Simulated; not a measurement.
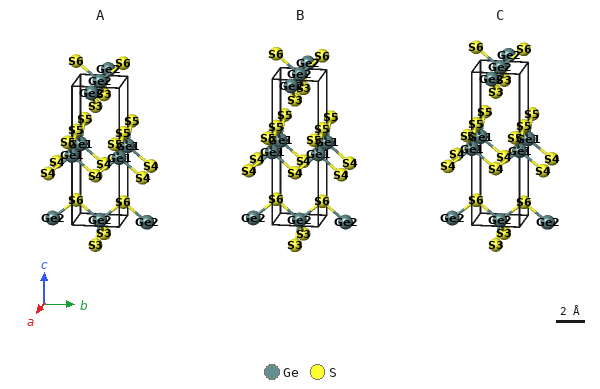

3 geometries from one relaxation of a crystal of GeS2 (set up in P4_2/nmc), in shuffled order. A ball-and-stick model of the cell of the calculation, seen slightly off an axis.

Computed with DFT PBEsol+D3(BJ), scalar-relativistic, plane waves, PAW. Settings: plane-wave cutoff 420 eV; k-point mesh 8 × 8 × 4; occupations gaussian; smearing width 0.02 eV; no spin polarisation; cell and atoms relaxed; force threshold 0.005 eV/Å; at most 80 steps.

### Order the frames from highest to lowest energy.

C, B, A. They are steps 0, 1, 6, at +22.4 meV per atom, +10.7 meV per atom relative to the last. The energy falls by 22.4 meV per atom in 5 accepted moves (6 points after the start). Largest force component: 0.17 eV/Å at the start, 0.001 eV/Å at the end. Pressure: −1.66 GPa at the start and 0.02 GPa at the end. At 1 point the geometry stayed and the basis and grid were re-selected for the new cell (energy shift of 0.3 meV per atom at most each time). The largest moves relative to the cell, 0.14 Å, are those of S3, S4, S5 and S6. S4 goes along −c. Ge stays in place. The volume changes by −11.2 %, with a = b 3.487 → 3.450 Å (−1.1 %), c 11.380 → 10.332 Å (−9.2 %). Some distances before and after: Ge1–S4 2.239 → 2.234 Å. The space group stays P4_2/nmc (No. 137). The run took 90 s on 1 thread of Arm Neoverse V1, on a shared host, peak memory 0.46 GiB.
